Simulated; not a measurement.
System: SiO₂, space group I4/mmm (No. 139).

Starting cell:
```
Si O
1.0
    -4.50495    4.50495    2.63622
     4.50495   -4.50495    2.63622
     4.50495    4.50495   -2.63622
Si O
4 8
Cartesian
  1.5941 1.5941 0.0000
  -2.9109 2.9109 2.6362
  2.9109 -2.9109 2.6362
  2.9109 2.9109 2.6362
  2.2525 2.2525 1.3181
  2.2525 -2.2525 1.3181
  -2.2525 2.2525 1.3181
  2.2525 2.2525 -1.3181
  1.8872 0.0000 0.0000
  0.0000 7.1227 0.0000
  0.0000 1.8872 0.0000
  7.1227 0.0000 0.0000
```

Calculation: harmonic phonon frequencies at the zone centre with atoms at rest in the given cell, without the long-range term of polar modes, the three translations left out, imaginary frequencies are negative; plane waves with PAW datasets, Γ-centred k mesh. Level: PBE, no spin polarisation.

```csv
setting,value
wave cutoff,420 eV
k mesh,6×6×6
occupations,fixed
pressure,0 GPa
phonon method,linear response
```

Describe the result: the zone-centre optical phonon frequencies (the three acoustic modes are left out).

Three modes are imaginary, the softest at 83.6i cm⁻¹, so the structure is dynamically unstable. The highest mode lies at 1202.4 cm⁻¹ (without the field of polar modes).

```csv
frequency (cm⁻¹)
-83.6
-73.5
-57.2
90.4
242.4
267.4
267.4
271.1
271.1
308.4
316.1
316.1
323.0
343.4
405.4
405.4
410.8
425.7
529.5
661.3
661.3
740.6
740.6
747.0
748.9
1070.3
1070.3
1071.1
1091.8
1093.4
1191.1
1202.4
1202.4
```

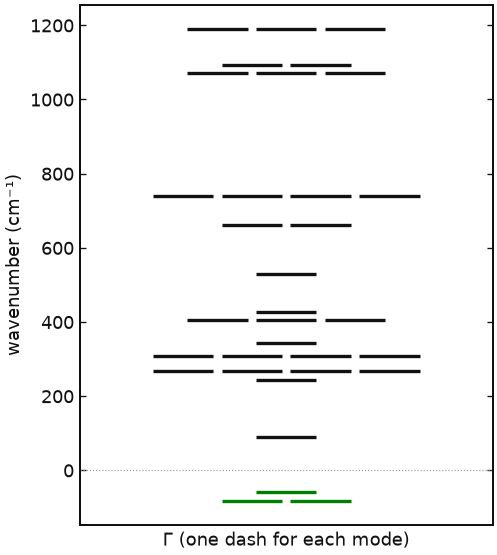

Imaginary frequencies are drawn as negative.

Time and hardware: the PBE phonon run behind this took 6.7 min (wall time) on 4 threads of Arm Neoverse V1, with a peak memory of 4 GiB. Command: `dft run input.yaml --threads 4 --pin off --max-ram 12288MiB --backend cpu --events-out ev --progress --plain --runs-dir out`. The host was shared, and the program was a development build.
